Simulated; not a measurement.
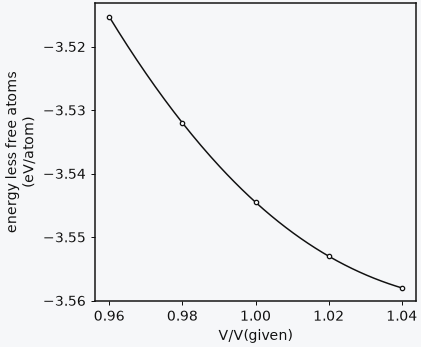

The plot gives the computed energy less free atoms against V/V(given) for Pb, space group Fm-3m (No. 225).

Structure:
```
Pb
1.0
     0.00000    2.46980    2.46980
     2.46980    0.00000    2.46980
     2.46980    2.46980    0.00000
Pb
1
Direct
  0.00000 0.00000 0.00000
```

Method: periodic Kohn-Sham DFT of a crystal at fixed atoms, scaled to the stated factor times the given cell; pressure positive in compression, energy less spherical unpolarised free atoms. Level: PBE, no spin-orbit coupling.

```json
{"setting": "method", "value": "all-electron LAPW"}
{"setting": "relativity", "value": "scalar"}
{"setting": "k mesh", "value": "13×13×13"}
{"setting": "occupations", "value": "Fermi–Dirac"}
{"setting": "smearing width", "value": "0.08 eV"}
{"setting": "basis error target", "value": "0.25 (meV/atom)"}
{"setting": "nucleus", "value": "Gaussian"}
```

V(given) is 30.13 Å³/atom.

From this curve and the settings, what does the calculation give for the pressure at the same points?

The pressure falls from 5.087 GPa at V/V(given) 0.96 to 0.914 GPa at 1.04.

| V/V(given) | pressure (GPa) |
| --- | --- |
| 0.96 | 5.087 |
| 0.98 | 3.860 |
| 1.00 | 2.766 |
| 1.02 | 1.788 |
| 1.04 | 0.914 |

Caveats: no spin-orbit coupling on heavy atoms; the volumes run don't bracket the minimum of the energy, so any equilibrium value is extrapolated.

Run times: 5 timed runs behind this needed 6.1 to 10 s of wall time each (median 8 s), on one thread (processor not recorded). Launch command: `dft run input.yaml --threads 1 --pin off --max-ram 2048MiB --backend cpu --events-out ev --progress --plain --runs-dir out`. The program was a development build.
